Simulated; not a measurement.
Start from this file.

```cif
data_structure
_symmetry_space_group_name_H-M 'P 1'
_symmetry_Int_Tables_number 1
_cell_length_a 2.5040
_cell_length_b 2.5040
_cell_length_c 24.5818
_cell_angle_alpha 90.000
_cell_angle_beta 90.000
_cell_angle_gamma 120.000
_cell_volume 133.48
loop_
_atom_site_label
_atom_site_type_symbol
_atom_site_fract_x
_atom_site_fract_y
_atom_site_fract_z
_atom_site_occupancy
Cu1 Cu 0.00000 0.00000 0.37343 1
Cu2 Cu 0.66667 0.33333 0.28940 1
Cu3 Cu 0.33333 0.66667 0.45779 1
Cu4 Cu 0.00000 0.00000 0.62657 1
Cu5 Cu 0.66667 0.33333 0.54221 1
Cu6 Cu 0.33333 0.66667 0.71060 1
```

Characterise the structure given above.

Answer. The element is copper. The cell holds six atoms. Cu takes three kinds of site: 2c with twelve Cu in a cuboctahedral arrangement at 2.50 to 2.53 Å; 2d with nine Cu at 2.50 to 2.52 Å; 2d with twelve Cu in a cuboctahedral arrangement at 2.50 to 2.53 Å. The contacts within bonding distance build Cu layers parallel to (001).

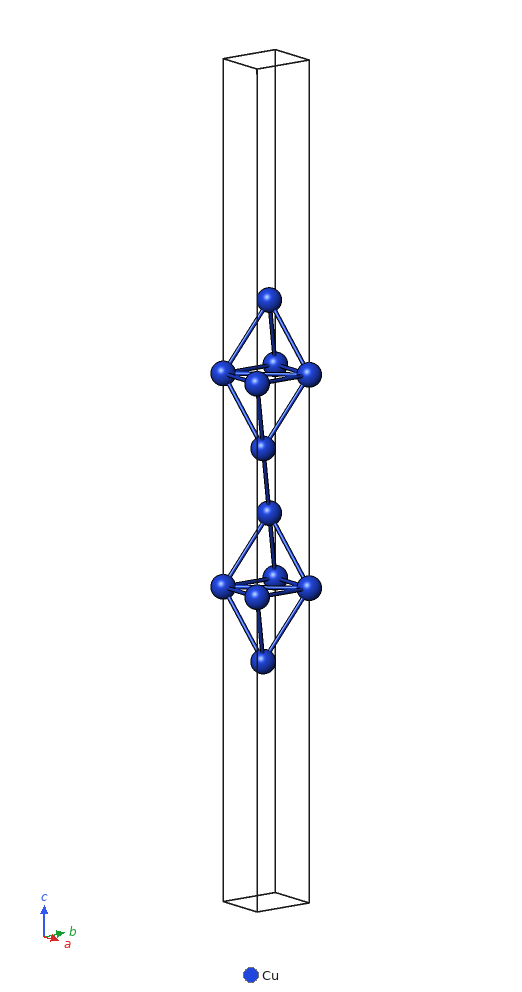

Drawn in the ball-and-stick manner and seen slightly off an axis. The frame is the simulation cell; atoms at its boundary are shown with their periodic copies.

The model was built from a structure listed in the Materials Project. A relaxation with DFT r2SCAN, scalar-relativistic, plane waves, PAW gave the geometry drawn.

Run time: the r2SCAN cell relaxation behind this (6 atoms in its input) needed 1.8 min of wall time on 2 threads of Intel Xeon 6975P-C (Granite Rapids), with a peak memory of 1.1 GiB. The command was `dft run input.yaml --threads 2 --pin off --max-ram 5120MiB --backend cpu --events-out ev --progress --plain --runs-dir out`. The host was shared, and the program was a development build.
